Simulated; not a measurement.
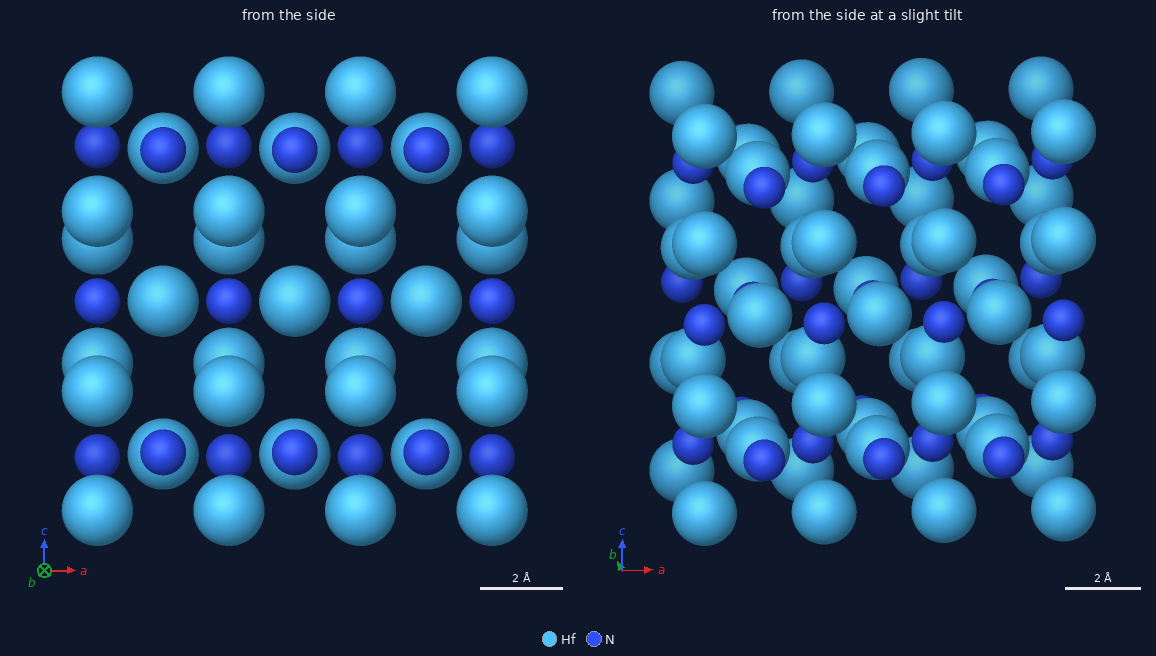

A spheres-only picture of a periodic slab, seen from the side and from the side at a slight tilt. The surface normal points up in side views; the vacuum is left out. 3×1 cells are drawn in the plane, with atoms at the edges repeated.

The cell holds 12 Hf, 6 N. The slab was cut from bulk Hf2N (P4_2/mnm).

### What is exposed at the top and at the bottom?

The top face ends in Hf, the bottom face in Hf. The two faces are alike.

### Read the thickness off the scale bar.

About 10 Å from the lowest to the highest atom.

### State the number of planes and their content from above.

Nine planes: Hf / HfN / Hf / Hf / HfN / Hf / Hf / HfN / Hf.

### Name the surface by its Miller indices.

(1 1 0).

The calculation used DFT PBEsol, scalar-relativistic, plane waves, PAW, with a cutoff energy of 420 eV, an 11×5×1 grid in reciprocal space, Gaussian smearing of 0.1 eV, no spin polarisation.

### State the work functions.

3.59 eV on both faces.

Source of the structure: a structure based on an entry of the Materials Project, from which, or from its relaxed cell, a slab was cut. The atoms were relaxed in a fixed cell with DFT PBEsol, scalar-relativistic, plane waves, PAW.

A run of the PBEsol relaxation behind this (18 atoms in its input) needed 14 min on 4 threads of Arm Neoverse V1, with a peak memory of 3.5 GiB. Launch command: `dft run input.yaml --threads 4 --pin off --max-ram 9216MiB --backend cpu --events-out ev --progress --plain --runs-dir out`. The host was shared, so the time is rough. The program was a development build.
